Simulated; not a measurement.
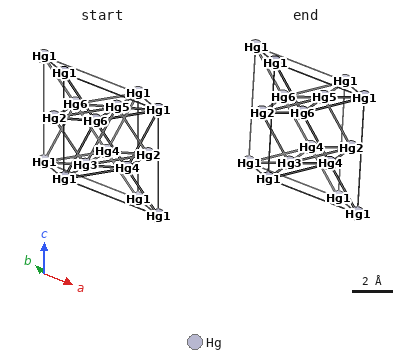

The structure of solid Hg (set up in C2/m) before (left) and after (right) a relaxation, at one scale.

The picture is a ball-and-stick view of the cell of the calculation, seen slightly off an axis.

Computed with an electronic-structure code, DFT PBEsol, scalar-relativistic, plane waves, PAW.

Input file:
```yaml
crystal:
  lattice:
    - [5.2237571558, 0.0, 0.1386105097]
    - [0.0, 5.4916984002, 0.0]
    - [-2.2060769325, 0.0, 4.891357884]
  atoms:
    - { symbol: Hg, position: [0.0, 0.0, 0.0] }
    - { symbol: Hg, position: [0.0, 0.5, 0.5] }
    - { symbol: Hg, position: [0.3333016353, 0.5000002335, 0.166687481] }
    - { symbol: Hg, position: [0.6666983647, 1.0000002335, 0.333312519] }
    - { symbol: Hg, position: [0.6666983647, 0.4999997665, 0.833312519] }
    - { symbol: Hg, position: [0.3333016353, -2.335e-07, 0.666687481] }
basis:
  ecutwfc: 420
kpoints:
  mp_grid: { grid: [8, 8, 8] }
hamiltonian:
  xc: pbesol
scf:
  occupations: { method: gaussian, width: 0.1 }
output:
  forces: true
  stress: true
  eigenvalues: true
relax:
  adjacent_minimum: "off"
  f_tol: 0.005
  max_steps: 80
  cell: { stress_tol: 0.05 }
```

Command:
```bash
dft run input.yaml --threads 1 --pin off --max-ram 2560MiB --backend cpu --events-out ev --progress --plain --runs-dir out
```

Question: Summarise the run.

Answer: The run was cut off at its time limit before the program reported convergence, but its last step already meets the force threshold: the largest component is under 0.0001 eV/Å against 0.005 eV/Å. The pressure is within 0.04 GPa of its target. The energy falls by 13.3 meV per atom in 9 accepted moves (11 points after the start). Largest force component: 0.0012 eV/Å at the start, under 0.0001 eV/Å at the end. The pressure goes from 0.04 to 0.04 GPa. The line search rejected the trial step at point 6 of the run, counted from 0. The SCF was repeated once at an unchanged geometry on a basis and grid sized afresh for the cell, which shifted the energy by 0.6 meV per atom at most. The atoms keep their places relative to the cell (all moves are under 0.005 Å). The drawn cell changes as follows: a 5.226 → 4.958 Å (−5.1 %), b 5.492 → 5.225 Å (−4.9 %), c 5.366 → 5.910 Å (+10.1 %), β 112.8° → 109.2°; the volume changes by +1.8 %. Among the contacts that change: Hg1–Hg4 3.318 → 3.737 Å, Hg1–Hg3 3.189 → 3.075 Å, Hg1–Hg4 (another image) 2.940 → 2.959 Å. The space group stays C2/m (No. 12).

Time and hardware: the PBEsol cell relaxation behind this (6 atoms in its input) was stopped at its time limit after 19 min of wall time on one thread of Arm Neoverse V1, with a peak memory of 1.2 GiB. The host was shared with other jobs. The program was a development build.
